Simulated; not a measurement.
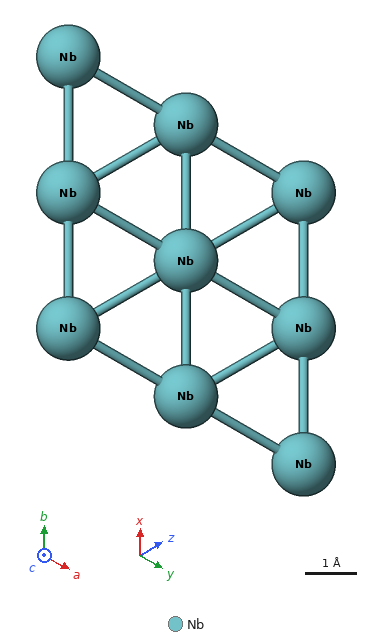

Energy scan for a crystal of Nb (Im-3m), in which the cell is strained in shear in the yz plane, with the atoms kept at their fractional coordinates. x, y and z are the Cartesian axes of the input. The picture shows the reference cell. The picture is a ball-and-stick view of the cell of the calculation, repeated 2 × 2 × 2 with one cell outlined, seen along the c axis.

Method: DFT r2SCAN, scalar-relativistic, plane waves, PAW. (plane-wave cutoff 500 eV; k-point mesh 20 × 20 × 20; occupations gaussian; smearing width 0.15 eV; no spin polarisation). Energies (free energies at the smearing named) are counted from the cell as listed in its source, which wasn't relaxed.

```xyz
1
Lattice="-1.6640 1.6640 1.6640 1.6640 -1.6640 1.6640 1.6640 1.6640 -1.6640" Properties=species:S:1:pos:R:3 pbc="T T T"
Nb    0.0000    0.0000    0.0000
```

### What energies does the calculation give (the strain: −0.100, −0.050, 0.000, 0.025, 0.075)?

```
engineering shear strain  energy change (meV/atom)
                  −0.100                      4.66
                  −0.050                      0.70
                   0.000                      0.00
                   0.025                      0.22
                   0.075                      1.64
```

Of the computed points the lowest is at the strain 0.00, 0.00 meV/atom. At the ends of the scan the energy is 4.66 meV/atom (−0.10) and 1.64 meV/atom (0.075). The unrelaxed reference is under a pressure of −3.8 GPa. The distortion takes the space group from Im-3m to Fmmm. At the strain −0.10 the cell of the drawing goes a 2.882 → 2.787 Å, b 2.882 → 2.979 Å, c 2.882 → 2.979 Å, α 109.5° → 112.1°.

Time and hardware: 5 of the runs behind this (r2SCAN single point) took 2 to 12 s of wall time each (median 9 s), on one thread (processor not recorded). The program was a development build.
